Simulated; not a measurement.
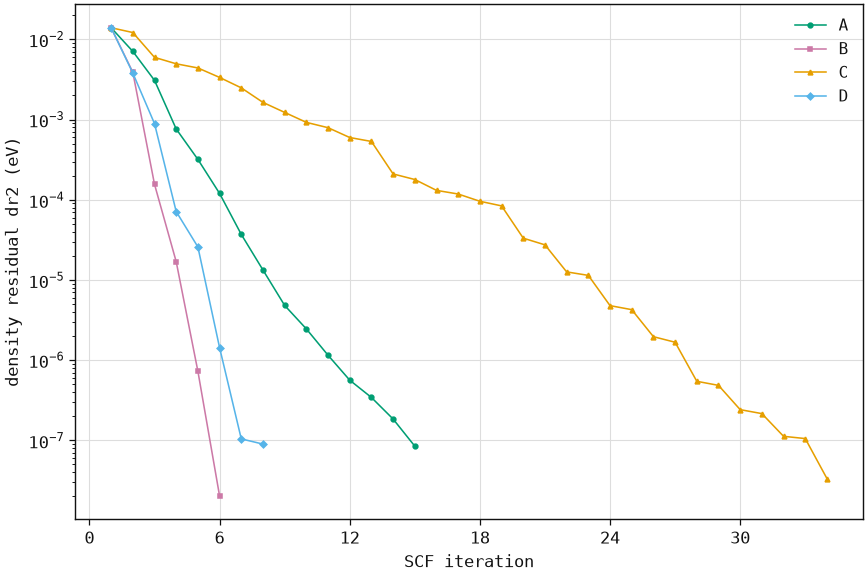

The same cell was run with different SCF settings; each curve is one run.
- system: SiB$_{2}$Mo$_{5}$ (I4/mcm, 16 atoms in the cell)
- method: unnamed code, DFT, PBE, PAW, plane waves, scalar-relativistic; cutoff 420 eV, 3×3×4 k-mesh, Fermi–Dirac smearing of 0.1 eV
All start from atomic densities corrected by a trained network.

A: Anderson, beta 0.2, history 4, no preconditioner
B: default SCF settings
C: Anderson, beta 0.02, history 2, no preconditioner
D: MSR1 mixing, preconditioner kerker

Which runs converged, and in how many iterations?

Run B converged in 6 iterations. Run D converged in 8 iterations. Run A converged in 15 iterations. Run C converged in 34 iterations.

Which is quickest by iteration count?

Run B (default SCF settings), with 6 against 8 for the next.

The converged runs agree in energy within 1 meV per atom.

Run times: 4 timed runs behind this (inputs of 16 atoms) took 15 to 40 s of wall time each, on 2 threads of Arm Neoverse N1. The hosts were shared, so the times are rough. The program was a development build.
